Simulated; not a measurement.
**Geometry relaxation of Rh**

The run: geometry relaxation of Rh (Fm-3m, 1 atom in the cell). Method and program: DFT PBE, scalar-relativistic, plane waves, PAW, no spin polarisation.

The structure derives from an entry of the Crystallography Open Database.

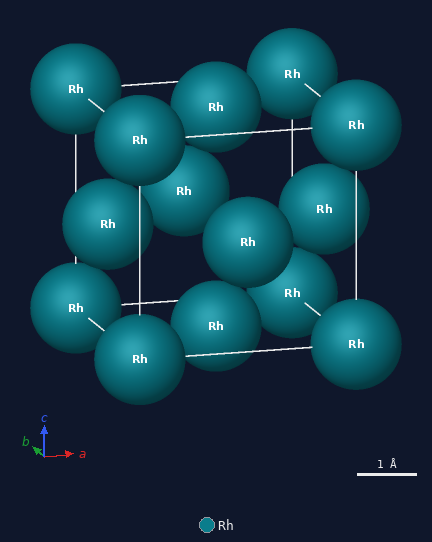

Figure 1. The starting structure (spheres-only view of the cell 4 times as large as that of the calculation, set on its symmetry axes, seen slightly off an axis).

Results in brief:

```csv
quantity,value
outcome,converged
space group (tolerance 0.01 Å),Fm-3m (225)
electrons treated,17
free energy,−6402.8920 eV
Fermi energy,21.768 eV
gap on the k-point mesh,none (metallic)
pressure,−0.01 GPa
final volume,14.05 Å³
largest force (length of the vector) at the end,under 0.001 eV/Å
final cell,"a = 2.708 Å, b = 2.708 Å, c = 2.708 Å, α = 60.00°, β = 60.00°, γ = 60.00°"
hardware,"2 threads of Arm Neoverse V2, 24 GiB of memory available, shared host"
wall time,3 s (CPU time 5.6 s)
peak memory,0.3 GiB
```

Input file:
```yaml
crystal:
  lattice:
    - [0.0, 1.917887037, 1.917887037]
    - [1.917887037, 0.0, 1.917887037]
    - [1.917887037, 1.917887037, 0.0]
  atoms:
    - { symbol: Rh, position: [0.0, 0.0, 0.0] }
basis:
  ecutwfc: 420
kpoints:
  mp_grid: { grid: [16, 16, 16] }
hamiltonian:
  xc: pbe
scf:
  occupations: { method: gaussian, width: 0.1 }
output:
  forces: true
  stress: true
  eigenvalues: true
  write_density: true
  write_potential: true
  elf: true
  volumetric_format: npy
relax:
  adjacent_minimum: "off"
  f_tol: 0.02
  max_steps: 70
  cell: { stress_tol: 0.1 }
```

Launch command:
```bash
dft run input.yaml --threads 2 --pin off --max-ram 5120MiB --backend cpu --events-out ev --progress --plain --runs-dir out
```

What the program printed:
```
Engine: dft, aarch64-unknown-linux-gnu
Pseudopotentials: kind: paw
Pseudopotential: Rh, paw, valence charge 17, recommended cutoff 420 eV (normal), Rh.paw
Functional definition: PBE
  parameter kappa = 0.804
  parameter beta = 0.06672455060314922
  exchange = pbe_x(kappa = kappa, mu = beta*pi^2/3)
  correlation = pbe_c(beta = beta)
Crystal: 1 atoms, lattice volume = 14.109 Å³
Basis set: ecut = 420 eV, 283 PW (Γ), exchange–correlation on 40×40×40 points (8 copies of the dense FFT grid, shifted against one another)
Bands: 13, of which v1, the nominal top of the filled ones, is band 9 counted from 1 (8 counted from 0)
Symmetry: 48 space group operations
Space group: Fm-3m (ITA 225), of the structure as read, at distance tolerance 2.4e-5 Å
k-points: 145 of 4096
Non-local potential: Rh, projectors of the file, l = 0: 3, l = 1: 2, l = 2: 2, l = 3: 1
PAW form: soft (Blöchl's): semilocal exchange-correlation on the pseudo side does not see the compensation charge
PAW one-centre angular grid: Rh, 590 points (default); XC on 64 Gauss nodes
Initial density: superposition of atomic densities (neutral atoms: chi_scale 0, normalization atom), corrected by the library's trained network
Initial wavefunctions: pseudopotential atomic-orbital guess
Functional: x = pbe(κ = 0.804, μ = 0.2195149727645171), c = pbe(β = 0.06672455060314922)
SCF iter   1: F=—  HF=-6402.891737 eV  |F-HF|=—  |Δ(HF+E_count)|=         —  Δρ=2.86e-3  dr2=3.40e-4  ethr=1.77e-3  ⟨swp⟩=4.9  Hψ=10383  notcnv=0
preconditioner: auto → none  [metal: Δε(μ)=0.004 eV  Ē_g=13.756 eV  σ=0.100 eV  W_gap=0.02  n_scr=0 (ndim 8)  ℏωp=29.7 eV  f_vac=0.000  D(μ)=1.56/eV (n_scr^D=14)]
SCF iter   2: F=—  HF=-6402.891819 eV  |F-HF|=—  |Δ(HF+E_count)|=   8.22e-5  Δρ=1.46e-3  dr2=6.28e-5  ethr=2.00e-6  ⟨swp⟩=2.9  Hψ=4265  notcnv=0
SCF iter   3: F=—  HF=-6402.891828 eV  |F-HF|=—  |Δ(HF+E_count)|=   8.44e-6  Δρ=7.43e-4  dr2=1.32e-5  ethr=3.69e-7  ⟨swp⟩=2.2  Hψ=2568  notcnv=0
SCF iter   4: F=—  HF=-6402.891839 eV  |F-HF|=—  |Δ(HF+E_count)|=   1.15e-5  Δρ=7.54e-5  dr2=2.47e-7  ethr=7.78e-8  ⟨swp⟩=2.4  Hψ=2734  notcnv=0
iter 5 did not close the SCF: its close was put off for the readings that it lacked (scf_convergence_deferred on its scf_iter line)
SCF iter   5: F=-6402.891839 eV  HF=-6402.891839 eV  |F-HF|=4.99e-9  |Δ(HF+E_count)|=   1.99e-7  Δρ=1.27e-5  dr2=7.67e-9  ethr=1.45e-9  ⟨swp⟩=2.1  Hψ=2719  notcnv=0
SCF iter   6: F=-6402.891839 eV  HF=-6402.891839 eV  |F-HF|=1.00e-10  |Δ(HF+E_count)|=   3.52e-9  Δρ=1.56e-6  dr2=1.94e-10  ethr=4.51e-11  ⟨swp⟩=5.5  Hψ=9855  notcnv=0
SCF 1 converged in 6 iterations: F = -6402.891839 eV  dr2 = 1.94e-10
  greatest PAW one-centre occupation: 1.000 electrons in one spin orbital (limit 2), on the Rh atom at site 0 (counted from 0), in its partial waves of l = 0
relax step   1: F+E_penalty+E_count = -6402.89183940 eV  Δ(F+E_penalty+E_count) = +0.000e0 eV  max|allowed force component| = 0.000e0 eV/Å  Δτ_max = 0.0000 Å  P = -1.080 GPa  Ω = 14.109 Å³  (6 SCF iters, dr2 threshold 1.00e-7 eV, accepted)
Crystal: 1 atoms, lattice volume = 13.998 Å³
Initial density: handed on by an earlier stage of this run
Initial wavefunctions: those handed on with the density
iter 1 solved again at ethr=4.45e-7 eV; its pass at ethr=3.10e-3 eV (dr2=7.56e-5 eV) is discarded
SCF iter   1: F=—  HF=-6402.891982 eV  |F-HF|=—  |Δ(HF+E_count)|=         —  Δρ=7.74e-4  dr2=7.63e-5  ethr=4.45e-7  ⟨swp⟩=2.0  Hψ=12445  notcnv=0
preconditioner: auto → none  [metal: Δε(μ)=0.003 eV  Ē_g=13.838 eV  σ=0.100 eV  W_gap=0.02  n_scr=0 (ndim 8)  ℏωp=29.8 eV  f_vac=0.000  D(μ)=1.54/eV (n_scr^D=14)]
SCF iter   2: F=—  HF=-6402.891966 eV  |F-HF|=—  |Δ(HF+E_count)|=   1.60e-5  Δρ=3.78e-4  dr2=8.78e-6  ethr=4.45e-7  ⟨swp⟩=2.2  Hψ=2629  notcnv=0
SCF iter   3: F=—  HF=-6402.891964 eV  |F-HF|=—  |Δ(HF+E_count)|=   1.72e-6  Δρ=1.55e-4  dr2=1.10e-6  ethr=5.16e-8  ⟨swp⟩=2.6  Hψ=2914  notcnv=0
SCF iter   4: F=-6402.891965 eV  HF=-6402.891965 eV  |F-HF|=5.80e-9  |Δ(HF+E_count)|=   3.06e-7  Δρ=1.44e-5  dr2=6.75e-9  ethr=5.88e-10  ⟨swp⟩=6.0  Hψ=9989  notcnv=0
SCF 2 converged in 4 iterations: F = -6402.891965 eV  dr2 = 6.75e-9
relax step   2: F+E_penalty+E_count = -6402.89196462 eV  Δ(F+E_penalty+E_count) = -1.252e-4 eV  max|allowed force component| = 0.000e0 eV/Å  Δτ_max = 0.0000 Å  P = +0.954 GPa  Ω = 13.998 Å³  energy of the carried Pulay correction = +7.559e-5 eV  (4 SCF iters, dr2 threshold 1.00e-7 eV, accepted)
Crystal: 1 atoms, lattice volume = 14.050 Å³
iter 1 solved again at ethr=9.04e-8 eV; its pass at ethr=3.10e-3 eV (dr2=1.54e-5 eV) is discarded
SCF iter   1: F=—  HF=-6402.892087 eV  |F-HF|=—  |Δ(HF+E_count)|=         —  Δρ=3.56e-4  dr2=1.65e-5  ethr=9.04e-8  ⟨swp⟩=2.0  Hψ=12168  notcnv=0
preconditioner: auto → none  [metal: Δε(μ)=0.004 eV  Ē_g=13.800 eV  σ=0.100 eV  W_gap=0.02  n_scr=0 (ndim 8)  ℏωp=29.7 eV  f_vac=0.000  D(μ)=1.55/eV (n_scr^D=14)]
SCF iter   2: F=—  HF=-6402.892083 eV  |F-HF|=—  |Δ(HF+E_count)|=   3.97e-6  Δρ=1.72e-4  dr2=1.89e-6  ethr=9.04e-8  ⟨swp⟩=2.3  Hψ=2723  notcnv=0
SCF iter   3: F=—  HF=-6402.892082 eV  |F-HF|=—  |Δ(HF+E_count)|=   4.01e-7  Δρ=6.90e-5  dr2=2.21e-7  ethr=1.11e-8  ⟨swp⟩=2.6  Hψ=2876  notcnv=0
SCF iter   4: F=-6402.892082 eV  HF=-6402.892082 eV  |F-HF|=1.03e-9  |Δ(HF+E_count)|=   5.40e-8  Δρ=6.02e-6  dr2=1.16e-9  ethr=5.88e-10  ⟨swp⟩=7.0  Hψ=9207  notcnv=0
SCF 3 converged in 4 iterations: F = -6402.892082 eV  dr2 = 1.16e-9
relax step   3: F+E_penalty+E_count = -6402.89208241 eV  Δ(F+E_penalty+E_count) = -1.178e-4 eV  max|allowed force component| = 0.000e0 eV/Å  Δτ_max = 0.0000 Å  P = -0.009 GPa  Ω = 14.050 Å³  energy of the carried Pulay correction = +4.021e-5 eV  (4 SCF iters, dr2 threshold 1.00e-7 eV, accepted)
Initial wavefunctions: pseudopotential atomic-orbital guess (no wavefunctions were taken with the density)
iter 1 solved again at ethr=9.19e-9 eV; its pass at ethr=3.10e-3 eV (dr2=1.56e-6 eV) is discarded
SCF iter   1: F=—  HF=-6402.892041 eV  |F-HF|=—  |Δ(HF+E_count)|=         —  Δρ=1.53e-5  dr2=4.54e-9  ethr=9.19e-9  ⟨swp⟩=3.3  Hψ=15943  notcnv=0
preconditioner: auto → none  [metal: Δε(μ)=0.004 eV  Ē_g=13.799 eV  σ=0.100 eV  W_gap=0.02  n_scr=0 (ndim 8)  ℏωp=29.7 eV  f_vac=0.000  D(μ)=1.55/eV (n_scr^D=14)]
SCF iter   2: F=—  HF=-6402.892040 eV  |F-HF|=—  |Δ(HF+E_count)|=   4.73e-7  Δρ=7.47e-6  dr2=1.10e-9  ethr=2.67e-11  ⟨swp⟩=2.2  Hψ=3063  notcnv=0
SCF iter   3: F=—  HF=-6402.892040 eV  |F-HF|=—  |Δ(HF+E_count)|=   1.44e-9  Δρ=1.95e-6  dr2=4.16e-10  ethr=6.48e-12  ⟨swp⟩=2.2  Hψ=2673  notcnv=0
SCF iter   4: F=-6402.892040 eV  HF=-6402.892040 eV  |F-HF|=9.09e-13  |Δ(HF+E_count)|=  7.64e-11  Δρ=3.82e-7  dr2=6.01e-12  ethr=1.00e-12  ⟨swp⟩=4.0  Hψ=8582  notcnv=0
SCF 4 converged in 4 iterations: F = -6402.892040 eV  dr2 = 6.01e-12
relax step   4: F+E_penalty+E_count = -6402.89204031 eV  Δ(F+E_penalty+E_count) = +4.210e-5 eV  max|allowed force component| = 0.000e0 eV/Å  Δτ_max = 0.0000 Å  P = -0.007 GPa  Ω = 14.050 Å³  stress off target by 6.65e-3 GPa  SCF on the basis re-selected at this cell (its energy is not comparable with the rows above)  (4 SCF iters)
```

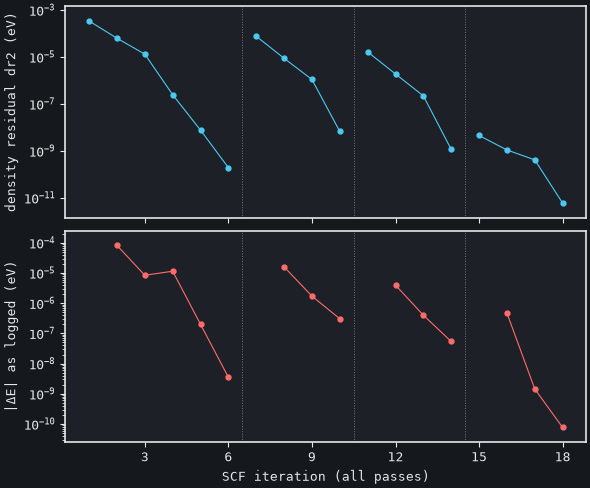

Figure 2. Convergence of the self-consistent field: density residual dr2 and size of the energy change against the SCF iteration. The dotted lines part the SCF passes of the relaxation: geometry steps, rejected trials and re-solves on a re-selected basis. The passes take 6, 4, 4 and 4 iterations.

```
basis re-selected at this cell: Δ(F+E_penalty+E_count) = +4.210e-5 eV, ΔP = +0.002 GPa vs the last step (what re-selecting the basis moved, of the pressure what is left beyond the Pulay correction that the steps carried, after the strain that the cell walked since its last selection, with what the two solves' SCF thresholds leave and, on support functions, any second-order correction that the steps lacked; it is no measure of the basis error at this ecutwfc). This SCF's stress stands 6.65e-3 GPa from its target on what of the cell is left free (relax.cell.stress_tol is 1.00e-1 GPa) and its largest allowed force component is 0.00e0 eV/Å (relax.f_tol is 2.00e-2 eV/Å): within both
SCF converged after 4 iterations
Free energy (F): -6402.892040 eV
Harris-Foulkes:  -6402.892040 eV  (|F-HF|=9.09e-13)
Internal energy: -6402.884294 eV  (E = F + TS)
E sigma→0 (E₀):  -6402.888167 eV
Entropy (-TS):   -0.007746 eV (-7.746 meV/atom)
Fermi energy:    21.768492 eV
--- Per-component energies (eV) ---
  E_band       = -94.246422
  E_kinetic    = 572.821215
  E_local      = -1589.852924  (includes V_loc(G=0)·N_el)
  E_nonlocal   = 354.554505
  E_hartree    = 558.820913
  E_xc         = -221.763360
  E_vxc        = -278.384707  (∫ρ·V_xc dr)
  E_paw        = -3586.865349  (= ΣΔE_a)
  E_vpaw       = -271.027254  (= ΣTr[D̂ρ^β])
  E_aug_tail   = 0.000885  (compensation charges beyond the density's cutoff)
  E_ewald      = -2490.600180
  E_smearing   = -0.007746  (= −TS)
  E_closure    = 0.000000  (closes the sum)
  Σ components = -6402.892040   (vs F -6402.892040, Δ=0.00e0)
--- Forces (eV/Å), atoms counted from 1 ---
  atom   1  Rh    -0.00000000     0.00000000     0.00000000
  max |Σ_I F_I| component: 3.29e-32 eV/Å
--- Stress (GPa, compression-positive) ---
       -0.006647      -0.000000      -0.000000
       -0.000000      -0.006647      -0.000000
       -0.000000      -0.000000      -0.006647
  P = ⅓ Tr σ = -0.0066 GPa (-0.066 kbar)
--- Band table (eV; the first three rows and the last of 145) ---
  k-point 0: bands = ["-57.0340", "-24.5294", "-24.5294", "-24.5294", "13.9721", "18.8004", "18.8004", "18.8004", "20.8169", "20.8169", "37.5985", "42.8196", "42.8196"]
  k-point 1: bands = ["-57.0301", "-24.5561", "-24.5331", "-24.5331", "14.1263", "18.7337", "18.8601", "18.8601", "20.7843", "20.7843", "37.8136", "42.0138", "43.0396"]
  k-point 2: bands = ["-57.0190", "-24.6319", "-24.5434", "-24.5434", "14.5632", "18.5760", "19.0092", "19.0092", "20.7229", "20.7229", "38.3635", "40.3921", "43.6709"]
  k-point 144: bands = ["-56.8972", "-24.9775", "-24.9775", "-24.7868", "16.9225", "18.0976", "18.0976", "20.6200", "22.7337", "31.2416", "31.2416", "32.8056", "34.2204"]
--- Relaxed structure (3 steps of the walk, 3 accepted, 1 SCFs on fresh bases) ---
  F+E_penalty+E_count = -6402.89204031 eV   max|allowed force component| = 0.000e0 eV/Å   (the final SCF, on the basis selected at the relaxed cell)
  cell:  # Å, volume = 14.0497 Å³
    - [2.292917414803016e-34, 1.9151902032916397, 1.9151902032916397]
    - [1.9151902032916397, -8.785672920185884e-35, 1.9151902032916397]
    - [1.9151902032916397, 1.9151902032916397, 3.952757162053092e-35]
  atoms:
    - { symbol: Rh, position: [0.0, 0.0, 0.0] }
```

Trajectory as extended XYZ (Å, eV, eV/Å), 4 frames, from step=1 to step=4:
```
1
Lattice="0.0000 1.9179 1.9179 1.9179 0.0000 1.9179 1.9179 1.9179 0.0000" Properties=species:S:1:pos:R:3:forces:R:3 step=1 energy=-6402.89184 pressure_GPa=-1.08
Rh    0.0000    0.0000    0.0000    0.0000   0.0000   0.0000
1
Lattice="0.0000 1.9128 1.9128 1.9128 0.0000 1.9128 1.9128 1.9128 0.0000" Properties=species:S:1:pos:R:3:forces:R:3 step=2 energy=-6402.89196 pressure_GPa=0.95
Rh    0.0000    0.0000    0.0000    0.0000   0.0000   0.0000
1
Lattice="0.0000 1.9152 1.9152 1.9152 0.0000 1.9152 1.9152 1.9152 0.0000" Properties=species:S:1:pos:R:3:forces:R:3 step=3 energy=-6402.89208 pressure_GPa=-0.01
Rh    0.0000    0.0000    0.0000    0.0000   0.0000   0.0000
1
Lattice="0.0000 1.9152 1.9152 1.9152 0.0000 1.9152 1.9152 1.9152 0.0000" Properties=species:S:1:pos:R:3:forces:R:3 step=4 energy=-6402.89204 pressure_GPa=-0.01
Rh    0.0000    0.0000    0.0000    0.0000   0.0000   0.0000
```

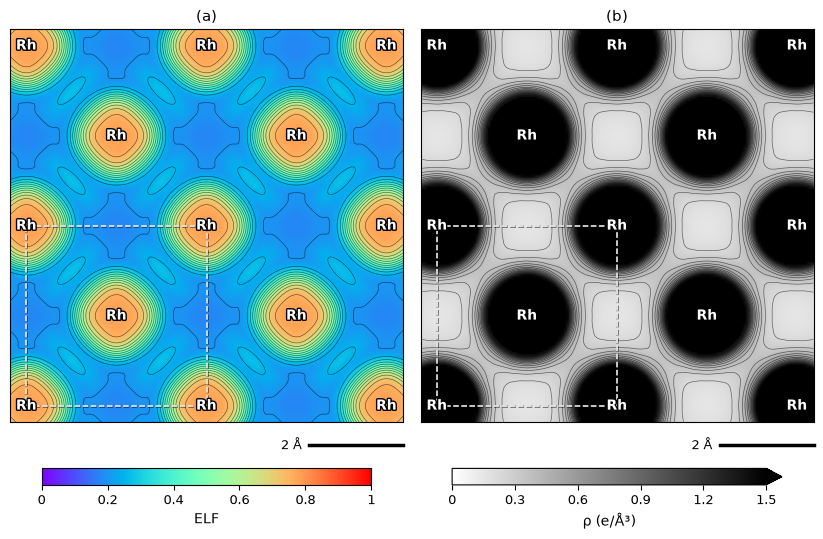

Figure 3. (a) ELF; (b) valence pseudo-density on the (100) plane of the conventional cell. Atoms in the plane: Rh. Rh–Rh (2.71 Å): ρ at the midpoint is about 0.35 e/Å³; the ELF is about 0.25 at the midpoint (no localised pair between them). Away from the nuclei the density in this plane falls to 0.15 e/Å³ at its lowest. The strong features right at Rh lie inside the PAW spheres (semicore, d or f shells) and say nothing about bonding. In a PAW calculation such maps are meaningful between the atoms, not at the nuclei.

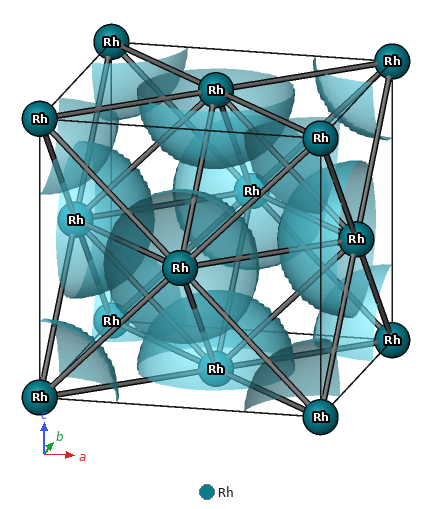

Figure 4. Isosurface of the valence electron density at 0.6 e/Å³ (cyan), seen slightly off an axis. Sticks mark near contacts. The outline is the cell set on symmetry axes. At this value the density breaks into separate islands; it holds about 80 % of the electrons treated as valence (semicore included). It is pinched off along the Rh–Rh (2.71 Å) contacts. On the grid the lowest density along these lines, outside the cores, is 0.35 e/Å³ (Rh–Rh, 2.71 Å).
